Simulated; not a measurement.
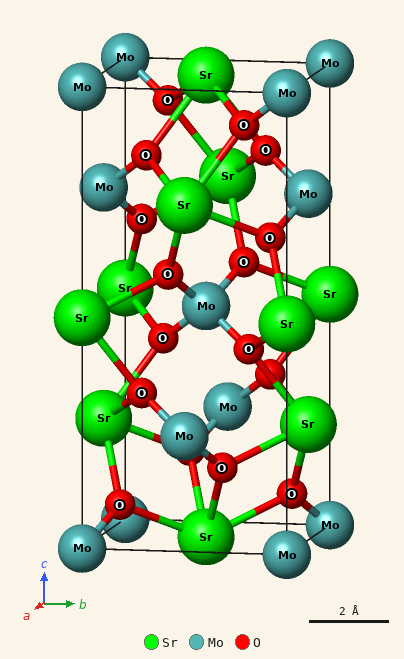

An orthographic ball-and-stick view of the structure, slightly off an axis. The conventional unit cell is drawn as a box.

Lattice parameters: a = 5.35 Å, b = 5.35 Å, c = 11.93 Å, α = 90.00°, β = 90.00°, γ = 90.00°.

Sticks mark Mo–O up to 2.21 Å, O–Sr up to 3.22 Å (cut-off distances).

The composition is SrMoO₄.

### Lattice type?

Body-centred tetragonal.

### What is the coordination of Mo?

Four O in a tetrahedral arrangement at about 1.8 Å.

### What is the topology of the bonding, in broad terms?

With all bonds counted the structure is a three-dimensional framework. Leaving out the bonds to Sr, what remains is separate MoO4 groups.

Note that this is a structure as deposited in the Crystallography Open Database, scaled to 97.8 % of the listed volume, and that it hasn't been relaxed. It was run through an electronic-structure code as a DFT input.

At this level of theory the cell isn't at rest (compressed, at 5 GPa), so its distances can differ from those at equilibrium, the more so the softer the solid.

The run behind this (12 atoms in its input) took 2.5 min of wall time on one thread (processor not recorded). The program was a development build.
